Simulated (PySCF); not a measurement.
# Run report: SnS, charges calculation

The run: charges calculation of SnS (Fm-3m, 2 atoms in the cell). Method and program: Kohn-Sham DFT of a periodic cell in Gaussian orbitals, PBE0(a), DZVP-MOLOPT-HYB/GTH-HYB (UZH), no spin polarisation (PySCF 2.14.0).

The structure derives from an entry of the Crystallography Open Database. It belongs to a series of runs on one base structure; here: exact exchange share = 1.

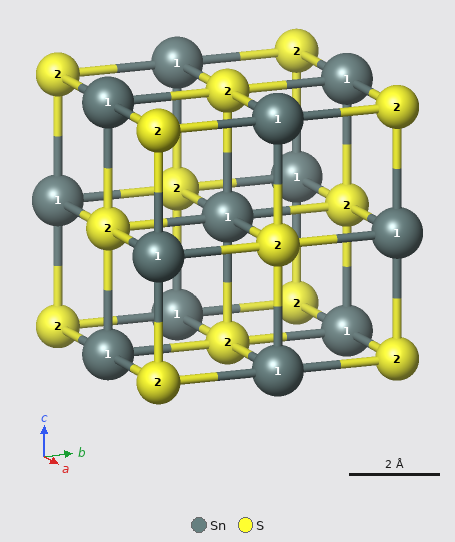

Fig. 1: The structure as given in the input (ball-and-stick view of the cell 4 times as large as that of the calculation, set on its symmetry axes, seen slightly off an axis; atoms are numbered from 1 in the order of the input). An atom can appear more than once, as a periodic image. Near neighbours in the periodic cell (some may lie outside the picture): Sn has 6 S at 2.90 Å; S has 6 Sn at 2.90 Å.

## Input file
```python
import json
import numpy as np
from pyscf.pbc import gto, scf, dft, df

cell = gto.Cell()
cell.basis = {'S': 'DZVP-MOLOPT-HYB-GTH-q6', 'Sn': 'DZVP-MOLOPT-HYB-GTH-q4'}
cell.pseudo = {'S': 'GTH-HYB-q6', 'Sn': 'GTH-HYB-q4'}
cell.fromfile('SnS.cif')
cell.ke_cutoff = 55  # hartree
cell.exp_to_discard = 0.02
cell.precision = 1e-08
cell.max_memory = 5040  # MB
cell.verbose = 4
cell.build()

res = {}
kpts = cell.make_kpts([3, 3, 3])
mf = dft.KRKS(cell, kpts, xc='1*HF + 0*GGA_X_PBE, GGA_C_PBE', exxdiv='ewald')
mf = mf.density_fit()
mf.with_df._cderi = 'cderi.h5'  # three-centre integrals saved by an earlier run on this cell, basis and mesh
mf.grids = dft.gen_grid.UniformGrids(cell)
mf.conv_tol = 1e-07
mf.max_cycle = 60

mf.kernel()
res.update(converged=bool(mf.converged), e_tot=mf.e_tot, nelec=cell.nelectron, nao=cell.nao, mesh=list(map(int, cell.mesh)), a=cell.lattice_vectors().tolist(), coords=cell.atom_coords().tolist(),
           mo_energy=[np.real(x).tolist() for x in mf.mo_energy], mo_occ=[np.real(x).tolist() for x in mf.mo_occ])
res.update(kpts=cell.get_scaled_kpts(kpts).tolist())
res['parts'] = {k: float(np.real(v)) for k, v in mf.scf_summary.items() if np.isscalar(v)}
json.dump(res, open('results.json', 'w'))
if not mf.converged:
    raise SystemExit('SCF not converged')

print('levels (eV)')
for i, kp in enumerate(res['kpts'][:40]):
    print('k %7.4f %7.4f %7.4f  ' % tuple(kp), ' '.join('%.3f' % (x * 27.211386) for x in res['mo_energy'][i][:10]))

# Mulliken populations
dm, s = np.asarray(mf.make_rdm1()), np.asarray(mf.get_ovlp())
sites = cell.aoslice_by_atom()[:, 2:]
tot = np.einsum('kij,kji->i', dm, s).real / len(kpts)
res['mulliken'] = [cell.atom_charge(i) - tot[a0:a1].sum() for i, (a0, a1) in enumerate(sites)]
print('Mulliken charges', np.round(res['mulliken'], 5))
res['meta_lowdin'] = mf.mulliken_meta()[1].tolist()
res['done'] = True
json.dump(res, open('results.json', 'w'))
```

## File SnS.cif
```
data_SnS
_cell_length_a 4.10121933
_cell_length_b 4.10121933
_cell_length_c 4.10121933
_cell_angle_alpha 60.00000000
_cell_angle_beta 60.00000000
_cell_angle_gamma 60.00000000
_space_group_name_H-M_alt 'P1'
_space_group_name_Hall 'P 1'
_space_group_IT_number 1
loop_
_space_group_symop_operation_xyz
'x,y,z'
loop_
_atom_site_label
_atom_site_type_symbol
_atom_site_symmetry_multiplicity
_atom_site_Wyckoff_symbol
_atom_site_fract_x
_atom_site_fract_y
_atom_site_fract_z
_atom_site_occupancy
Sn1 Sn 1 a 0.5000000000 0.5000000000 0.5000000000 1
S1 S 1 a 0.0000000000 0.0000000000 0.0000000000 1
```

Run on 4 threads of Arm Neoverse V1, 24 GiB of memory available, shared host.

Run as:
```bash
OMP_NUM_THREADS=4 python -u run.py > log
```

## What the program printed
```
Discarded 0 diffused primitive functions, 0 contracted functions

******** <class 'pyscf.pbc.dft.krks.KRKS'> ********
method = KRKS
initial guess = minao
damping factor = 0
level_shift factor = 0
DIIS = <class 'pyscf.scf.diis.CDIIS'>
diis_start_cycle = 1
diis_space = 8
diis_damp = 0
SCF conv_tol = 1e-07
SCF conv_tol_grad = None
SCF max_cycles = 60
direct_scf = True
direct_scf_tol = 1e-13

******** PBC SCF flags ********
N kpts = 27
Exchange divergence treatment (exxdiv) = ewald
    madelung (= occupied orbital energy shift) = 0.13943704168702364
    Total energy shift due to Ewald probe charge = -1/2 * Nelec*madelung = -0.697185208435
DF object = <pyscf.pbc.df.df.GDF object>
XC functionals = 1*HF + 0*GGA_X_PBE, GGA_C_PBE
small_rho_cutoff = 0
Uniform grid, mesh = [27 27 27]
Set gradient conv threshold to 0.000316228

******** <class 'pyscf.pbc.df.rsdf_builder._RSNucBuilder'> ********
mesh = [11 11 11] (1331 PWs)
ke_cutoff = 8.215727467625776
omega = 0.3646863170948902
exclude_d_aux = False
exclude_dd_block = True
j2c_eig_always = False
has_long_range = True
nelec by numeric integration = 9.999999999999934
init E= -13.8032062854592
  HOMO = 0.205189806578  LUMO = 0.341054059873  gap/eV = 3.69705
nelec by numeric integration = 9.999999999999948
cycle= 1 E= -13.7462608398039  delta_E= 0.0569  |g|= 0.41  |ddm|= 13.6
  HOMO = 0.121988629027  LUMO = 0.373628433109  gap/eV = 6.84747
nelec by numeric integration = 9.99999999999995
cycle= 2 E= -13.7496927445598  delta_E= -0.00343  |g|= 0.0838  |ddm|= 1.22
  HOMO = 0.120486858504  LUMO = 0.374623912355  gap/eV = 6.91542
nelec by numeric integration = 9.999999999999952
cycle= 3 E= -13.7499488138497  delta_E= -0.000256  |g|= 0.0296  |ddm|= 0.493
  HOMO = 0.121180060731  LUMO = 0.375191516598  gap/eV = 6.91200
nelec by numeric integration = 9.99999999999995
cycle= 4 E= -13.7499879522201  delta_E= -3.91e-05  |g|= 0.0132  |ddm|= 0.221
  HOMO = 0.121048714007  LUMO = 0.375536495103  gap/eV = 6.92497
nelec by numeric integration = 9.999999999999952
cycle= 5 E= -13.7500143138331  delta_E= -2.64e-05  |g|= 0.00313  |ddm|= 0.332
  HOMO = 0.121068461559  LUMO = 0.375570147318  gap/eV = 6.92534
nelec by numeric integration = 9.999999999999952
cycle= 6 E= -13.7500156943966  delta_E= -1.38e-06  |g|= 0.000313  |ddm|= 0.0899
  HOMO = 0.121068801361  LUMO = 0.375561234216  gap/eV = 6.92509
nelec by numeric integration = 9.999999999999952
cycle= 7 E= -13.7500157022222  delta_E= -7.83e-09  |g|= 4.84e-05  |ddm|= 0.00515
  HOMO = 0.121067611253  LUMO = 0.375562349537  gap/eV = 6.92515
nelec by numeric integration = 9.999999999999954
Extra cycle  E= -13.7500157022573  delta_E= -3.51e-11  |g|= 4.62e-05  |ddm|= 0.000159
converged SCF energy = -13.7500157022573
levels (eV)
k  0.0000  0.0000  0.0000   -16.804 -2.745 -0.587 -0.587 -0.587 15.070 15.070 15.070 17.319 17.319
k  0.0000  0.0000  0.3333   -15.786 -7.186 -0.511 -0.511 3.294 10.220 11.177 11.177 19.792 21.472
k  0.0000  0.0000  0.6667   -15.786 -7.186 -0.511 -0.511 3.294 10.220 11.177 11.177 19.792 21.472
k  0.0000  0.3333 -0.0000   -15.786 -7.186 -0.511 -0.511 3.294 10.220 11.177 11.177 19.792 21.472
k  0.0000  0.3333  0.3333   -15.484 -5.846 -2.083 -2.083 -0.841 12.955 13.910 15.352 15.352 21.311
k  0.0000  0.3333  0.6667   -14.984 -6.956 -4.104 -1.402 1.244 11.615 12.290 14.869 18.885 22.896
k  0.0000  0.6667 -0.0000   -15.786 -7.186 -0.511 -0.511 3.294 10.220 11.177 11.177 19.792 21.472
k  0.0000  0.6667  0.3333   -14.984 -6.956 -4.104 -1.402 1.244 11.615 12.290 14.869 18.885 22.896
k  0.0000  0.6667  0.6667   -15.484 -5.846 -2.083 -2.083 -0.841 12.955 13.910 15.352 15.352 21.311
k  0.3333  0.0000 -0.0000   -15.786 -7.186 -0.511 -0.511 3.294 10.220 11.177 11.177 19.792 21.472
k  0.3333  0.0000  0.3333   -15.484 -5.846 -2.083 -2.083 -0.841 12.955 13.910 15.352 15.352 21.311
k  0.3333  0.0000  0.6667   -14.984 -6.956 -4.104 -1.402 1.244 11.615 12.290 14.869 18.885 22.896
k  0.3333  0.3333  0.0000   -15.484 -5.846 -2.083 -2.083 -0.841 12.955 13.910 15.352 15.352 21.311
k  0.3333  0.3333  0.3333   -15.786 -7.186 -0.511 -0.511 3.294 10.220 11.177 11.177 19.792 21.472
k  0.3333  0.3333  0.6667   -14.984 -6.956 -4.104 -1.402 1.244 11.615 12.290 14.869 18.885 22.896
k  0.3333  0.6667  0.0000   -14.984 -6.956 -4.104 -1.402 1.244 11.615 12.290 14.869 18.885 22.896
k  0.3333  0.6667  0.3333   -14.984 -6.956 -4.104 -1.402 1.244 11.615 12.290 14.869 18.885 22.896
k  0.3333  0.6667  0.6667   -14.984 -6.956 -4.104 -1.402 1.244 11.615 12.290 14.869 18.885 22.896
k  0.6667  0.0000 -0.0000   -15.786 -7.186 -0.511 -0.511 3.294 10.220 11.177 11.177 19.792 21.472
k  0.6667  0.0000  0.3333   -14.984 -6.956 -4.104 -1.402 1.244 11.615 12.290 14.869 18.885 22.896
k  0.6667  0.0000  0.6667   -15.484 -5.846 -2.083 -2.083 -0.841 12.955 13.910 15.352 15.352 21.311
k  0.6667  0.3333 -0.0000   -14.984 -6.956 -4.104 -1.402 1.244 11.615 12.290 14.869 18.885 22.896
k  0.6667  0.3333  0.3333   -14.984 -6.956 -4.104 -1.402 1.244 11.615 12.290 14.869 18.885 22.896
k  0.6667  0.3333  0.6667   -14.984 -6.956 -4.104 -1.402 1.244 11.615 12.290 14.869 18.885 22.896
k  0.6667  0.6667  0.0000   -15.484 -5.846 -2.083 -2.083 -0.841 12.955 13.910 15.352 15.352 21.311
k  0.6667  0.6667  0.3333   -14.984 -6.956 -4.104 -1.402 1.244 11.615 12.290 14.869 18.885 22.896
k  0.6667  0.6667  0.6667   -15.786 -7.186 -0.511 -0.511 3.294 10.220 11.177 11.177 19.792 21.472
Mulliken charges [ 1.02765 -1.02765]
 ** Mulliken pop on meta-lowdin orthogonal AOs **
 ** Mulliken pop  **
pop of  0 Sn 5s           1.79471
pop of  0 Sn 6s           0.00022
pop of  0 Sn 5px          0.31162
pop of  0 Sn 5py          0.31162
pop of  0 Sn 5pz          0.31162
pop of  0 Sn 6px          0.10477
pop of  0 Sn 6py          0.10477
pop of  0 Sn 6pz          0.10477
pop of  0 Sn 5dxy         0.00751
pop of  0 Sn 5dyz         0.00776
pop of  0 Sn 5dz^2        0.00763
pop of  0 Sn 5dxz         0.00763
pop of  0 Sn 5dx2-y2      0.00776
pop of  1 S 3s            1.69144
pop of  1 S 4s            0.00194
pop of  1 S 3px           1.68387
pop of  1 S 3py           1.68387
pop of  1 S 3pz           1.68387
pop of  1 S 4px           0.04779
pop of  1 S 4py           0.04779
pop of  1 S 4pz           0.04779
pop of  1 S 3dxy          0.00535
pop of  1 S 3dyz          0.00785
pop of  1 S 3dz^2         0.00286
pop of  1 S 3dxz          0.00785
pop of  1 S 3dx2-y2       0.00535
 ** Mulliken atomic charges  **
charge of    0Sn =      0.91761
charge of    1S =     -0.91761
```

## Summary

```tsv
quantity	value
outcome	converged
space group (tolerance 0.01 Å)	Fm-3m (225)
electrons treated	10
free energy	−374.1570 eV
total energy	−374.1570 eV
Fermi energy	3.294 eV
gap on the k-point mesh	6.93 eV
wall time	59 s (CPU time 1.9 min)
peak memory	1 GiB
```

Points of doubt noted for this run: mesh coarse for exact exchange.
